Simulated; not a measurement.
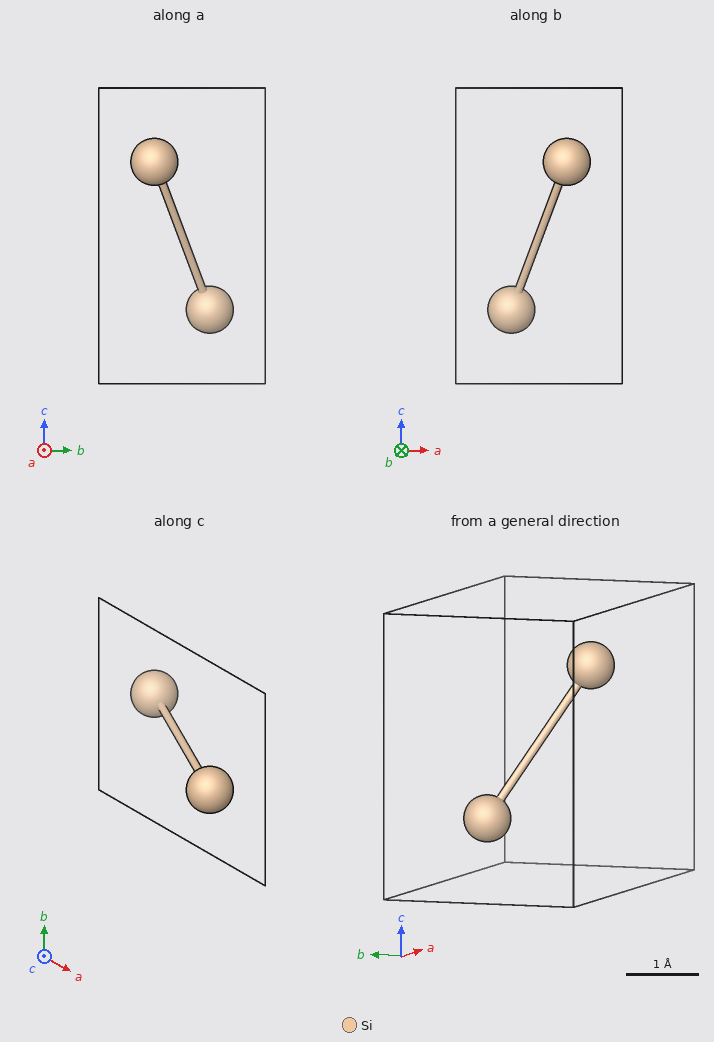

Drawn in the ball-and-stick manner and seen along the a axis, along the b axis, along the c axis and from a general direction. Atoms at the boundary of the conventional unit cell (the box) are drawn once for each face, edge or corner they touch.

> Determine the atoms per cell.

2 (silicon), counting shared atoms by their share.

> Which Bravais lattice does it have?

Primitive hexagonal.

> Which space group does it belong to?

P6_3/mmc (No. 194), with Si on 2c.

> Name the structure type.

Hexagonal close-packed (Mg type).

The initial geometry was a structure listed in the Materials Project. The cell was then strained or its atoms displaced on purpose. It went into a calculation with the program.

At this level of theory the cell isn't at rest (compressed, at 11 GPa), so its distances can differ from those at equilibrium, the more so the softer the solid.

The PBEsol single point behind this (2 atoms in its input) took 7.3 s of wall time on one thread (processor not recorded). The command was `dft run input.yaml --threads 1 --pin off --max-ram 1331MiB --backend cpu --events-out ev --progress --plain --runs-dir out`. The program was a development build.
